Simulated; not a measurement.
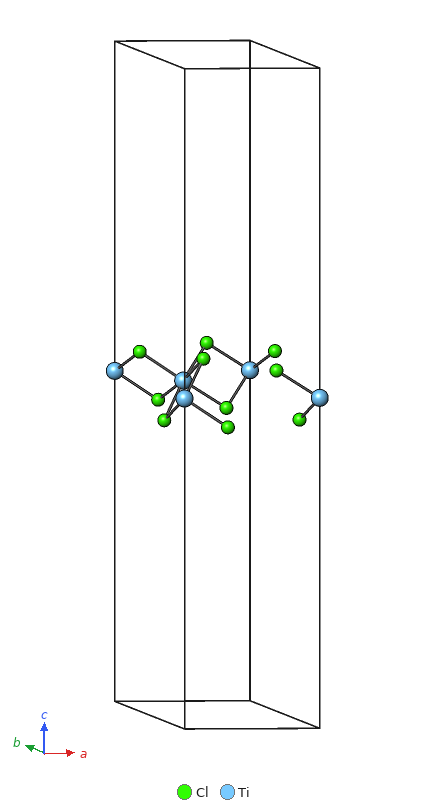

Structure drawing (ball-and-stick), viewed from the side at a slight tilt. The edges of the simulation cell are marked.

TiCl3, a = 6.27 Å, b = 6.05 Å, c = 31.61 Å, α = 90.00°, β = 90.00°, γ = 121.22°.

Computed with an electronic-structure code, DFT PBE+D3(BJ), scalar-relativistic, plane waves, PAW. Settings: plane-wave cutoff 420 eV, k-mesh 6×6×1, Gaussian smearing of 0.1 eV, collinear spins. The state is ferromagnetic, in a cell of 8 atoms.

Question: What is the band gap, if any?

Answer: A semiconductor at this level, with a gap of 0.06 eV, indirect; the smallest direct gap is 0.12 eV.

The starting point was a structure as deposited in the Crystallography Open Database, from which, or from its relaxed cell, a slab was cut. The cell was then strained or its atoms displaced on purpose. The atoms were relaxed in a fixed cell with DFT PBE+D3(BJ), scalar-relativistic, plane waves, PAW.

Time and hardware: a run of the PBE+D3(BJ) relaxation behind this (8 atoms in its input) took 3.1 min of wall time on 4 threads of Intel Xeon 6975P-C (Granite Rapids), with a peak memory of 2.3 GiB. The host was shared with other jobs. The program was a development build.
